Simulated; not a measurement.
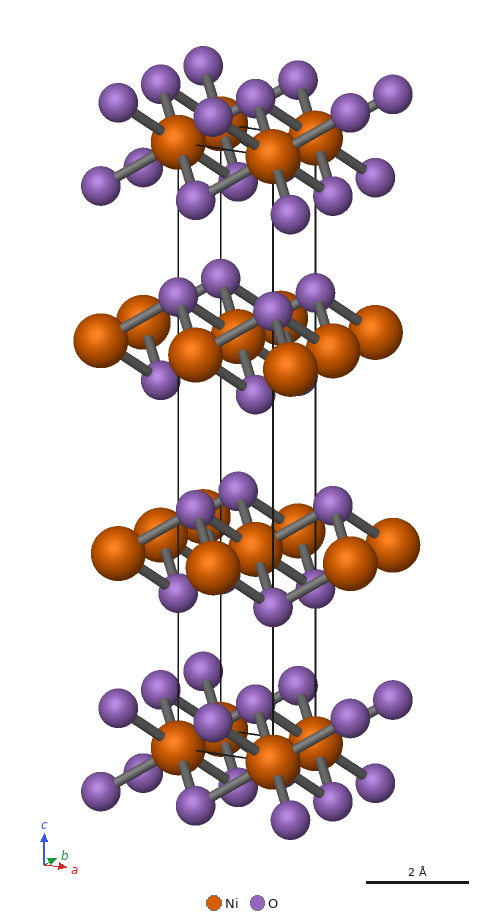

Ball-and-stick representation of a periodic structure, projected slightly off an axis. The box is the conventional unit cell; atoms on or close to its faces, edges and corners are drawn wherever they repeat. Bonded atoms from the next cells complete the picture.

Unit-cell dimensions: a = 2.78 Å, b = 2.78 Å, c = 12.09 Å, α = 90.00°, β = 90.00°, γ = 120.00°.

The composition is NiO2.

### Which Bravais lattice does it have?

Rhombohedral (trigonal R) lattice; the crystal system is trigonal.

### Give the prototype.

Cadmium chloride (CdCl₂) type.

### What lies around O?

Three Ni in a trigonal pyramidal arrangement at about 1.9 Å.

### What lies around Ni?

Six O in a distorted octahedral arrangement at about 1.9 Å.

Its origin is a structure as deposited in the Crystallography Open Database. It was relaxed with DFT PBE+D3(BJ), scalar-relativistic, plane waves, PAW under a constraint or pressure on the cell, so some stress remains.

At this level of theory the cell isn't at rest (compressed, at 10 GPa), so its distances can differ from those at equilibrium, the more so the softer the solid.

The PBE+D3(BJ) cell relaxation behind this (3 atoms in its input) took 77 s of wall time on 2 threads of Intel Xeon at 2.7 GHz, with a peak memory of 0.55 GiB. Command: `dft run input.yaml --threads 2 --pin off --max-ram 7168MiB --backend cpu --events-out ev --progress --plain --runs-dir out`. The host was shared with other jobs. The program was a development build.
